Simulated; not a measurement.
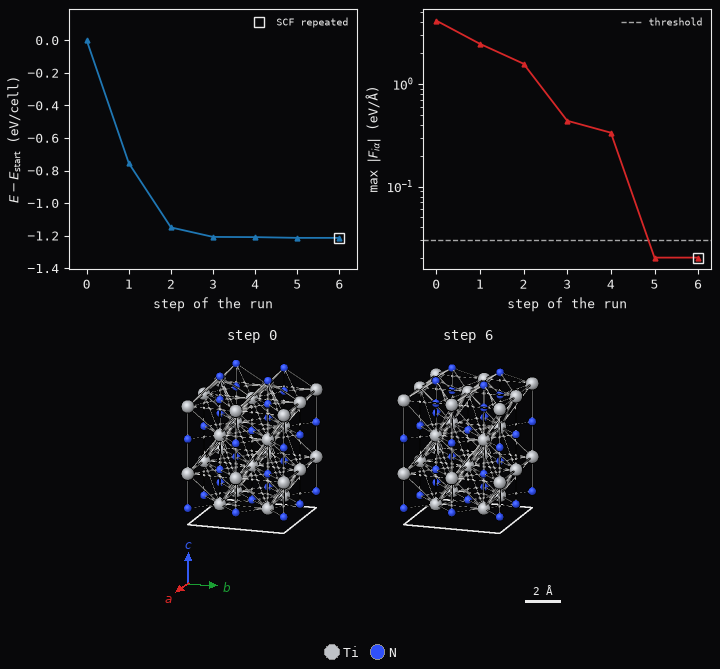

First and last geometry of a constrained relaxation of a slab of composition Ti4N5 (cut from the Fm-3m phase), with the history of the run. The picture is a ball-and-stick view of the 2 × 2 repeat of the cell, outlined in the plane, without the vacuum, seen slightly off an axis.

Case: N put at a top N site. The slab is the (1 0 0) face of TiN with N on it. 4 atoms are held fixed.

The calculation used an electronic-structure code, DFT PBEsol, scalar-relativistic, plane waves, PAW. Set-up: plane-wave cutoff 420 eV; k-point mesh 10 × 10 × 1; occupations gaussian; smearing width 0.1 eV; no spin polarisation; dipole correction; atoms relaxed in a fixed cell; force threshold 0.03 eV/Å; at most 70 steps.

Read the history and describe the run.

Answer. It converged. The energy falls by 1.213 eV per cell of the calculation in 5 accepted moves (6 points after the start). Largest force component left free by the constraints: 4.1 eV/Å at the start, 0.02 eV/Å at the end. 1 step only repeated the SCF at the same geometry. A Ti atom moves most: 0.37 Å along the normal (+c). Largest moves by element: Ti 0.37 Å, N 0.28 Å. The lattice vectors keep their values. Near-neighbour distances that change, for instance: N–Ti 1.981 → 2.328 Å, N–Ti 2.630 → 2.299 Å, Ti–Ti 2.897 → 3.178 Å, N–Ti 2.155 → 1.948 Å. Among the angles between lasting bonds that change: Ti–N–Ti 106.1° → 132.2°, Ti–N–Ti 85.6° → 101.7°, Ti–N–N 94.4° → 78.3°. Cost: 81 s on 2 threads of Arm Neoverse V2, on a shared host, peak memory 0.52 GiB.

Limits of the set-up: the cell has an odd number of electrons but was run without spin polarisation; the periodic images lie only 3.0 Å apart, so the values are limited by the cell's size.
